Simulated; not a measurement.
System: Cu.

Calculation: structures of one element relaxed from several starts, energies per atom over the lowest found; plane waves with PAW datasets, scalar-relativistic, 0 K, zero pressure, differences under 4 meV/atom not resolved, mostly without spin and no moment found where it was tried; k meshes differ from cell to cell, which blurs steps of a few meV. Level: r2SCAN.

wave cutoff 500 eV.

The lowest cell of each common structure type is shown, the nine lowest types at most, among those that were run; symmetric cells are held by their symmetry and may be saddle points.

Predict the energies of relaxed structures above the lowest found. The cases: omega; beta-tin; fcc; 9R (Sm type); simple hexagonal; dhcp; A15; hcp; bcc.

The lowest is fcc; among the types shown, next come dhcp and 9R (Sm type), from 6.1 meV/atom up. In rising order: fcc (0.0); dhcp (6.1) and 9R (Sm type) (7.5), within 4 of each other; hcp (10.1); bcc (37.7); omega (83.1); A15 (110.1); simple hexagonal (289.6); beta-tin (354.5), in meV/atom.

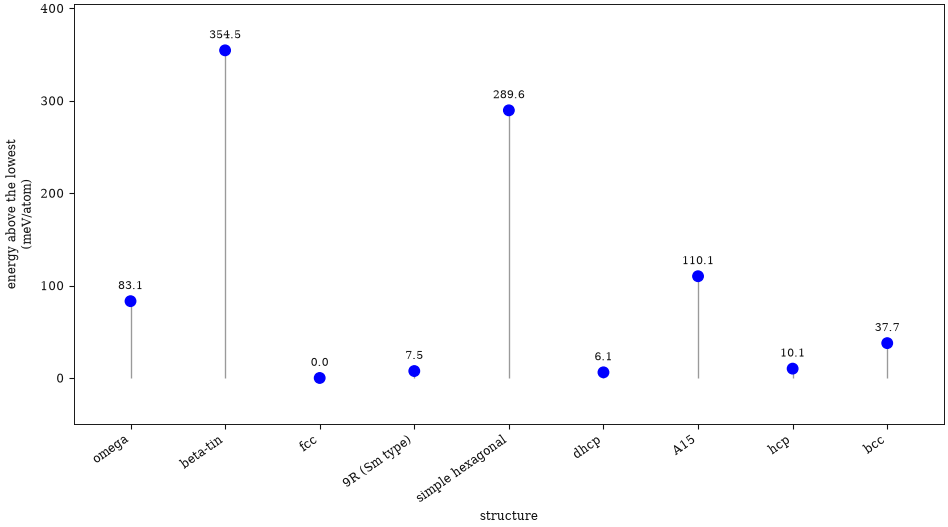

Keep in mind: the lowest cell of this level need not be the phase observed; 3 cells of other types, from 156 meV/atom up, lie in this range and aren't shown.

Time and hardware: 14 timed runs behind this (r2SCAN cell relaxation) needed 12 s to 6.6 min of wall time each (median 95 s), on 1 to 4 threads of Arm Neoverse V1 (where recorded). Some hosts were shared with other jobs. The program was a development build.
